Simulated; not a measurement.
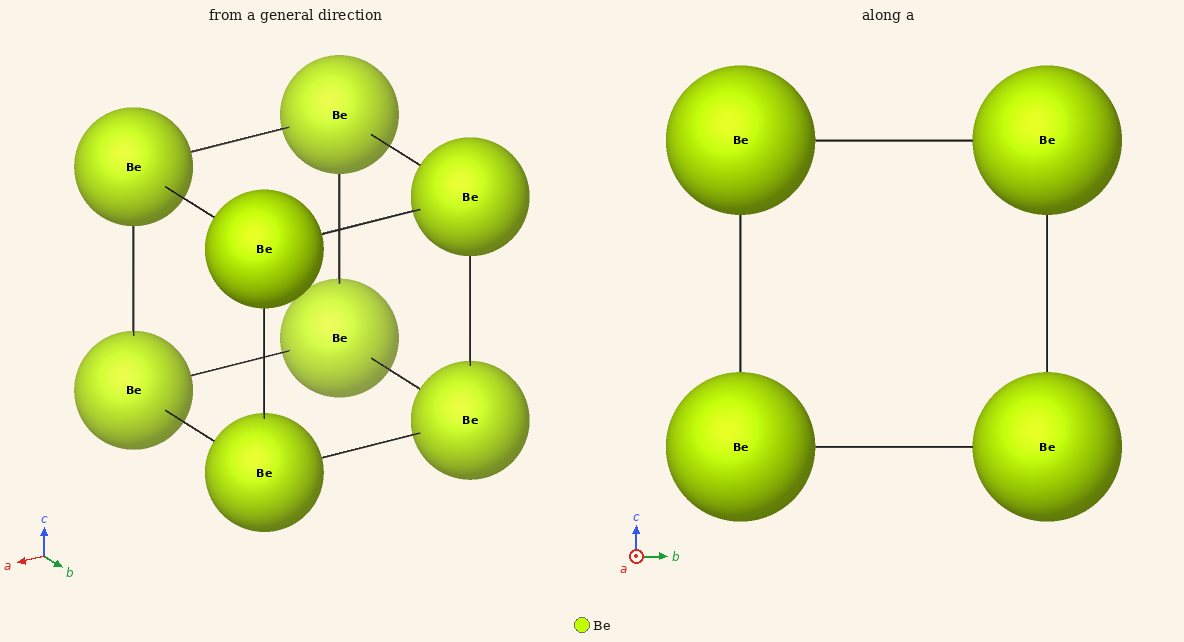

The crystal in a spheres-only representation, seen from a general direction and along the a axis. The edges of the conventional unit cell are marked.

Q: How many atoms does the cell contain?

A: 1 (beryllium), counting shared atoms by their share.

Q: Which of the Bravais lattices applies?

A: Primitive cubic.

Q: State the space group and its number.

A: Pm-3m (No. 221), with Be on 1a.

Q: Identify the structure type.

A: Simple cubic (α-Po type).

The model was built from a structure listed in the Materials Project, with elements exchanged, so it need not be a known form of the compound. The cell was then strained or its atoms displaced on purpose. The program was used for an electronic-structure calculation on it.

At this level of theory the cell isn't at rest (stretched, at -16 GPa), so its distances can differ from those at equilibrium, the more so the softer the solid.

Time and hardware: the PBEsol single point behind this needed 3 s (wall time) on one thread (processor not recorded). The command was `dft run input.yaml --threads 1 --pin off --max-ram 1331MiB --backend cpu --events-out ev --progress --plain --runs-dir out`. The program was a development build.
